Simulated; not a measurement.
System: Al₂Cu, space group Fm-3m (No. 225).

The given structure:
```
CELL_PARAMETERS angstrom
2.86318 2.86318 0.00000
-2.86318 2.86318 0.00000
0.00000 0.00000 5.72636
ATOMIC_POSITIONS crystal
Al 0.50000 0.00000 0.25000
Al 0.00000 0.50000 0.25000
Al 0.00000 0.50000 0.75000
Al 0.50000 0.00000 0.75000
Cu 0.00000 0.00000 0.50000
Cu 0.50000 0.50000 0.00000
```

Method: energy, stress and cell of a relaxed crystal along a series of strains, atoms and what the cell freedom names relaxed within the symmetry; stress is positive in compression; plane waves with PAW datasets, Γ-centred k mesh; energies extrapolated to zero smearing. Level: PBEsol, no spin polarisation.

wave cutoff 420 eV; k mesh 10×10×6; occupations Gaussian; smearing width 0.1 eV; strain kind uniaxial along c; cell freedom lengths a and b free, angles held.

What does the calculation give for the energy change, stress zz and volume change against strain? The strain takes the values −6, −4, −2, 0, 2, 4, 6 %.

The energy rises on both sides of the starting structure, which is therefore the lowest of these points. The energy change is 26.53 meV/atom at strain −6 % and 23.91 meV/atom at 6 %; the lowest computed point is at strain 0 % (0.00 meV/atom). The stress zz falls from 10.69 GPa at strain −6 % to −6.13 GPa at 6 %, and changes sign near 0 %. The volume change rises from −2.81 % at strain −6 % to 2.38 % at 6 %.

```csv
strain (%),energy change (meV/atom),stress zz (GPa),volume change (%)
-6,26.53,10.69,-2.81
-4,9.64,6.21,-1.78
-2,1.29,2.38,-0.74
0,0.00,-0.70,0.00
2,4.46,-3.47,1.19
4,12.97,-5.10,1.86
6,23.91,-6.13,2.38
```

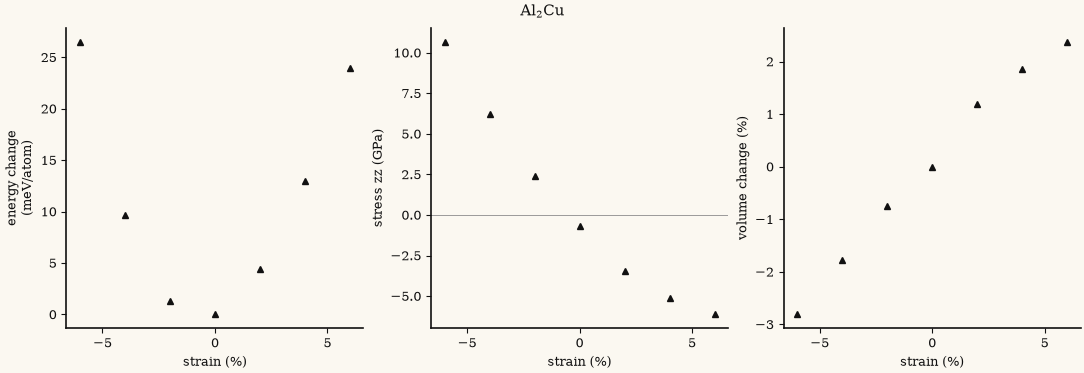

Note: given cell holds a small stress on this mesh.

Wall-clock times with 6 atoms in the input: PBEsol single point, 13 s; PBEsol cell relaxation (6 runs), 48 to 53 s each. They ran on one thread of Intel Xeon Platinum 8259CL (Skylake/Cascade Lake). Launch command: `dft run input.yaml --threads 1 --pin off --max-ram 2560MiB --backend cpu --events-out ev --progress --plain --runs-dir out`. Each time covers all that its run computed. The hosts were shared, so the times are rough. The program was a development build.
